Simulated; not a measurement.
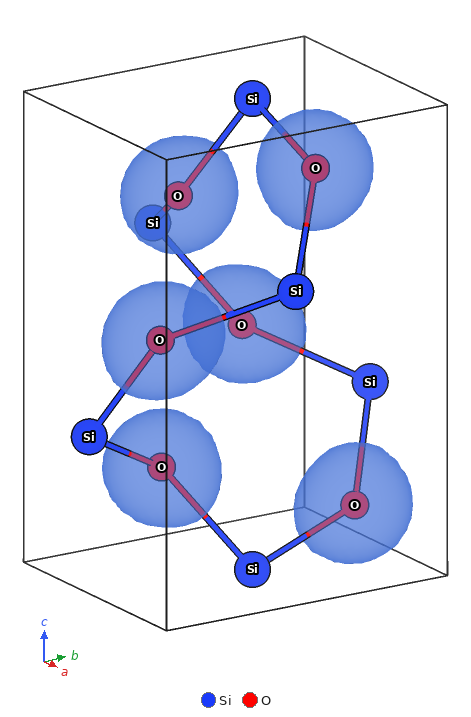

Figure. SiO2. Isosurface of the valence electron density at 1.5 e/Å³ (blue), seen slightly off an axis. Sticks mark near contacts.

Space group P3₁21; a structure from a database of computed crystals, not necessarily the ambient phase.

Computed with Kohn-Sham DFT of a periodic cell, revPBE with D4, built-in PAW.

In a PAW calculation such maps are meaningful between the atoms, not at the nuclei.

### What does this surface tell about the bonding?

At this value the density breaks into separate islands; it holds about 50 % of the electrons treated as valence. It bridges none of the near contacts. It is pinched off along the sampled Si–O (1.63 Å) contacts. On the grid the lowest density along these lines, outside the cores, is 1 e/Å³ (Si–O, 1.63 Å).

### Does the calculation make it a metal, or give it a gap?

It is gapped, with a Kohn–Sham gap of 6.1 eV on the k-point mesh, an upper bound to the gap of this method.

Time and hardware: a run of the revPBE+D4 cell relaxation behind this (9 atoms in its input) took 35 s on 4 threads of Arm Neoverse V1, with a peak memory of 0.44 GiB. The host was shared with other jobs. The program was a development build.
